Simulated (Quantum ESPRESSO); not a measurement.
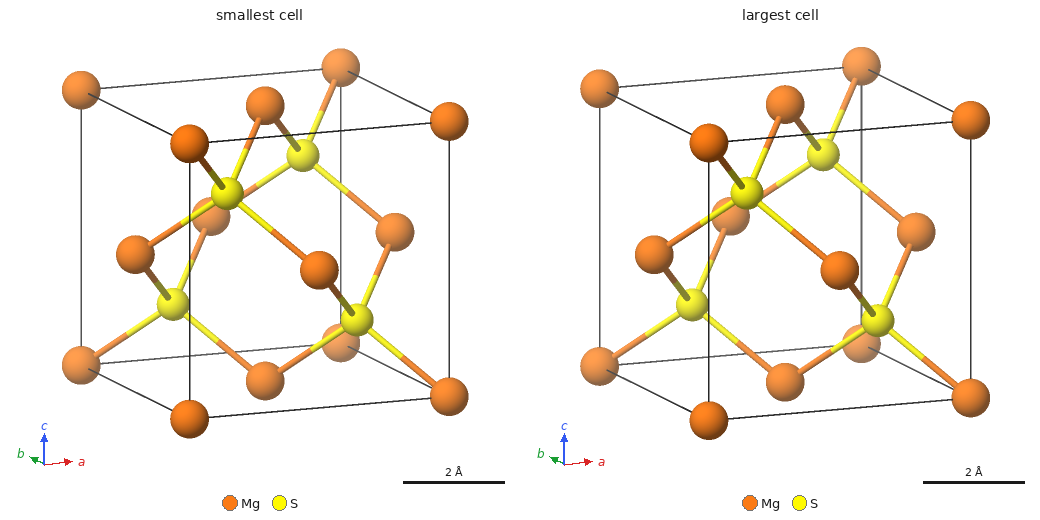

MgS, zinc blende type, space group F-43m (No. 216), relaxed (cell and atoms, zero pressure) with five choices of dispersion term on top of PBEsol; the smallest and the largest of the relaxed conventional cells are drawn to one scale (sticks follow a distance rule). The start was a structure listed in the Materials Project. It needn't be the stable form of this composition.

Alike in all runs: Quantum ESPRESSO 7.5; functional PBEsol; potentials GBRV 1.5 PBEsol; cutoff 612 eV; k mesh 8 × 8 × 8 on the run's cell of 2 atoms; occupations fermi-dirac, width 0.05 eV; no spin polarisation; no spin-orbit coupling.

```tsv
level	volume (Å³/atom)	a (Å)	gap (eV)
none	22.53	5.648	3.33
D3(BJ)	21.95	5.600	3.46
D3	22.06	5.609	3.43
rVV10	22.07	5.610	3.27
D4	?	?	?
```

Question: What does D4 give?

Answer: Volume 22.16 Å³/atom; a 5.618 Å; gap 3.41 eV. That is between rVV10 and none in volume.

Question: Order the levels by the relaxed volume, smallest first.

Answer: D3(BJ) (21.95 Å³/atom), D3 (22.06 Å³/atom), rVV10 (22.07 Å³/atom), D4 (22.16 Å³/atom), none (22.53 Å³/atom). Rows within a few tenths of a per cent can't be told apart.

Gaps are the least found among the computed k-points, which can miss the band edges.

Caveat: semilocal functionals give gaps below the measured ones.

Time and hardware: 5 timed runs behind this (inputs of 2 atoms) needed 35 to 56 s of wall time each (median 36 s), on 2 MPI ranks of Arm Neoverse V1. Of these: PBEsol cell relaxation, 35 s; PBEsol+D3 cell relaxation, 35 s; PBEsol+D4 cell relaxation, 36 s; PBEsol+D3(BJ) cell relaxation, 56 s. This isn't a like-for-like benchmark. The hosts were shared, so the times are rough.
